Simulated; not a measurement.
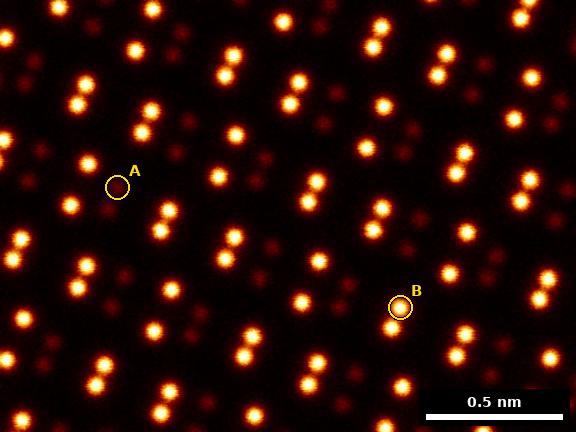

HAADF-like image of Al₂Se₃ (Cc, No. 9) along [001]. Simulated incoherent Z contrast: every atom adds Z^1.8 spread by a probe of 0.50 Å full width; channelling and multiple scattering are left out. The probe carries 25 % of its weight in a tail 2.5 times as wide. Shot noise and a slight drift were added. Structure: the geometry relaxed (final pressure about 20 GPa) with DFT, PAW plane waves, pbe.

```xyz
20
Lattice="10.6031 0.0000 0.0000 0.0000 6.1840 0.0000 -3.3038 0.0000 5.8183" Properties=species:S:1:pos:R:3 pbc="T T T"
Se    7.3134    0.4368    0.0639
Se    5.6615    5.7472    2.9731
Se    1.8314    3.4993    5.6397
Se    3.4833    2.6847    2.7305
Se    3.5651    0.8272    0.1458
Se    1.9132    5.3568    3.0550
Al    5.3133    5.5674    0.6808
Al    3.6614    0.6166    3.5900
Al    1.7030    5.7427    0.7426
Al    0.0511    0.4414    3.6518
Se    2.0118    3.5288    0.0639
Se    0.3599    2.6552    2.9731
Se    7.1330    0.4073    5.6397
Se    8.7849    5.7767    2.7305
Se    8.8666    3.9192    0.1458
Se    7.2147    2.2648    3.0550
Al    0.0118    2.4754    0.6808
Al   -1.6401    3.7086    3.5900
Al    7.0046    2.6507    0.7426
Al    5.3527    3.5334    3.6518
```

### Name the elements in each circled column.

A: Al (1 Al per 6.69 Å along the beam; about 20 % of the brightest peak). B: Se (1 Se per 6.69 Å along the beam; the brightest kind). Brightness is counted from the darkest point of the image.

The run behind this (10 atoms in its input) took 88 s (wall time) on 2 threads of Intel Xeon Platinum 8488C (Sapphire Rapids). Command: `dft run input.yaml --threads 2 --pin off --max-ram 3584MiB --backend cpu --events-out ev --progress --plain --runs-dir out`. The host was shared, and the program was a development build.
